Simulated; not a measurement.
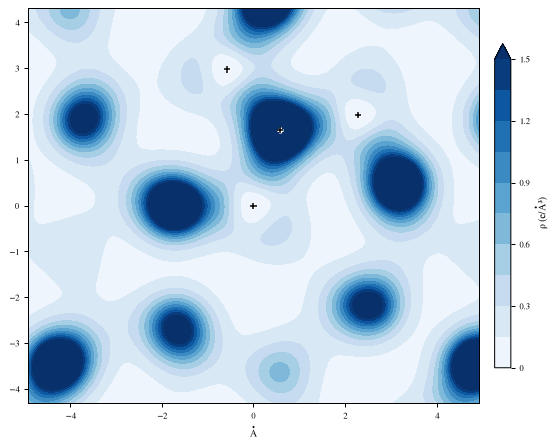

The valence electron density on a plane through atoms (crosses mark nuclei in the plane).

Computed with DFT, PBE, plane-wave PAW, default files, scalar-relativistic, frozen cores.

Candidates:
A. Si₃N₄, a = 6.47 Å, b = 6.47 Å, c = 6.47 Å, α = 90.00°, β = 90.00°, γ = 90.00°. Space group I-43d; computed pressure about 2 GPa in this cell; the program warned that the cutoff is below the recommended one.
B. ZrO₂, a = 5.10 Å, b = 10.09 Å, c = 5.27 Å, α = 90.00°, β = 90.00°, γ = 90.00°. Space group Pbca; a cell that goes back to a database of computed crystals (as listed there, or changed since), not necessarily the ambient phase; computed pressure about 4 GPa in this cell.
C. SiO₂, a = 8.94 Å, b = 8.94 Å, c = 8.94 Å, α = 90.00°, β = 90.00°, γ = 90.00°. Space group Im-3m; a cell that goes back to a database of computed crystals (as listed there, or changed since), not necessarily the ambient phase; computed pressure about 3 GPa in this cell.

### Which system is this?

Candidate A: Si₃N₄ on the (111) plane of the conventional cell, which holds Si and N. Si–N (1.75 Å): the density is about 1.1 e/Å³ at the midpoint.

Time and hardware: 3 timed runs behind this (inputs of 14 to 24 atoms) took 5.5 to 35 s of wall time each, on one thread of Intel Xeon 6975P-C (Granite Rapids). Launch command: `dft run input.yaml --threads 1 --pin off --max-ram 3072MiB --backend cpu --events-out ev --progress --plain --runs-dir out`. The hosts were shared with other jobs. The program was a development build.
